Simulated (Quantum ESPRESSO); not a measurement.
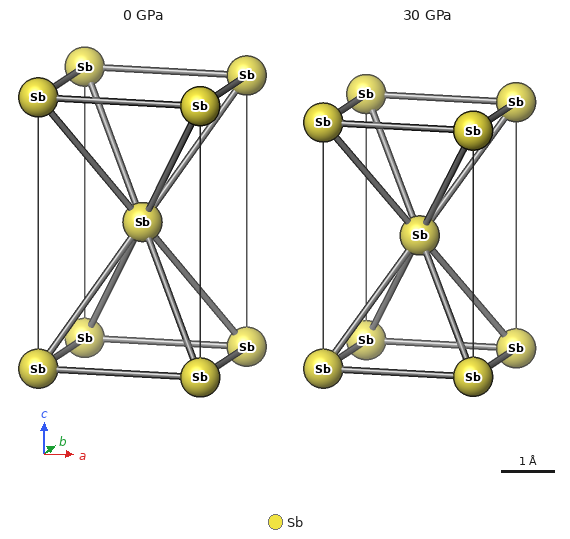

Solid Sb (set up in I4/mmm), relaxed (cell and atoms) at several target pressures. The picture shows the first and the last member. A ball-and-stick model of the conventional cell (2 times the calculation's cell), seen slightly off an axis. Lengths and directions refer to the drawn axes.

Computed with Quantum ESPRESSO 7.5: PBEsol, GBRV 1.5 PBEsol. Settings: plane-wave cutoff 707.5 eV; k-point mesh 12 × 12 × 12; occupations fermi-dirac; smearing width 0.05 eV; no spin polarisation.

```
pressure (GPa)  volume (Å³/atom)  a (Å)  c (Å)
             0            26.352  3.179  5.214
             2            25.638  3.154  5.155
             5                 ?      ?      ?
            10            23.520  3.075  4.975
            20            21.739  3.003  4.820
            30            20.470  2.941  4.732
```

Question: One row is withheld. What does the calculation give there?

Answer: Murnaghan's form V = V₀(1 + B′P/B₀)^(−1/B′), with V₀ = 26.352 Å³ from the row at zero pressure, fits the other rows with B₀ = 69.8 GPa and B′ = 3.89 (largest miss 0.008 Å³). At 5 GPa it gives 26.352 × (1 + 3.89 × 5/69.8)^(−1/3.89) = 24.738 Å³ per atom. The calculation gives 24.734 Å³/atom (a = 3.121 Å, c = 5.079 Å). The estimate is 0.004 Å³/atom too high. From the first member to the last: Sb–Sb 3.443 → 3.150 Å, Sb–Sb 3.179 → 2.941 Å.

The whole series:

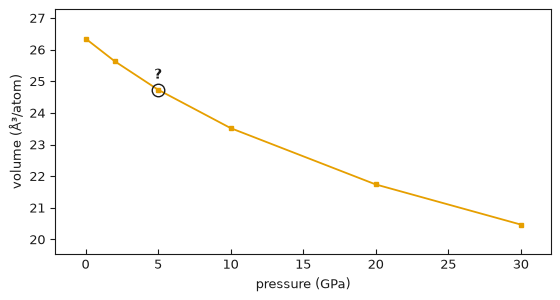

Whether another phase lies lower wasn't checked.

Cost: 6 timed runs behind this (PBEsol cell relaxation) took 2.8 to 3.7 min of wall time each (median 3.2 min), on 2 MPI ranks of Intel Xeon at 2.7 GHz. Launch command: `OMP_NUM_THREADS=1 mpirun -n 2 pw.x -nk 2 -in pw.in > pw.out`. The hosts were shared with other jobs, which can slow a run.
